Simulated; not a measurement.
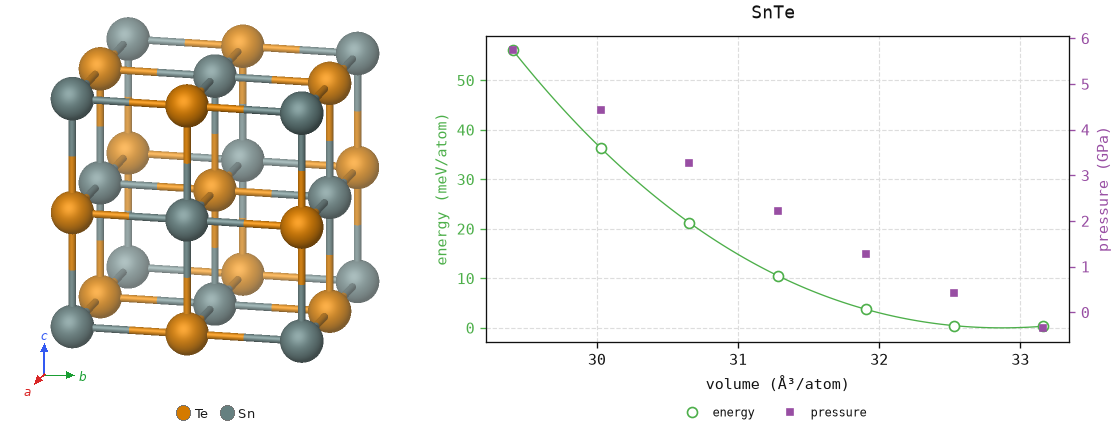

The figure shows the energy and pressure against volume for SnTe, space group Fm-3m (No. 225). The conventional cell is drawn beside the plot.

Cell as given: a = 4.456 Å, b = 4.456 Å, c = 4.456 Å, α = 60.00°, β = 60.00°, γ = 60.00°; 2 atoms.

Calculation: plane-wave DFT, no spin polarisation; energies at scaled volumes of the given cell, shape and fractions fixed, counted from the fit's minimum, third-order Birch-Murnaghan fit. Level: PBE.

k mesh 7×7×7; occupations Fermi–Dirac; smearing width 0.05 eV; potentials built-in PAW large core; wave cutoff 420 eV; density cutoff 1680 eV.

Question: Give the fitted equation-of-state parameters.

Answer: A third-order Birch–Murnaghan fit gives V0 = 32.87 Å³/atom, B0 = 40.2 GPa and B′ = 4.4.

Question: What does the pressure do across the range?

Answer: It falls from 5.74 GPa at volume 29.40 Å³/atom to −0.34 GPa at 33.16 Å³/atom, and changes sign near 32.88 Å³/atom.

The computed values:

| volume (Å³/atom) | energy (meV/atom) | pressure (GPa) |
| --- | --- | --- |
| 29.40 | 56.08 | 5.74 |
| 30.03 | 36.25 | 4.44 |
| 30.66 | 21.23 | 3.27 |
| 31.28 | 10.54 | 2.22 |
| 31.91 | 3.74 | 1.28 |
| 32.53 | 0.44 | 0.43 |
| 33.16 | 0.31 | −0.34 |

Time and hardware: the PBE equation of state behind this (2 atoms in its input) took 6.2 s of wall time on 2 threads of Arm Neoverse V2. The host was shared, and the program was a development build.
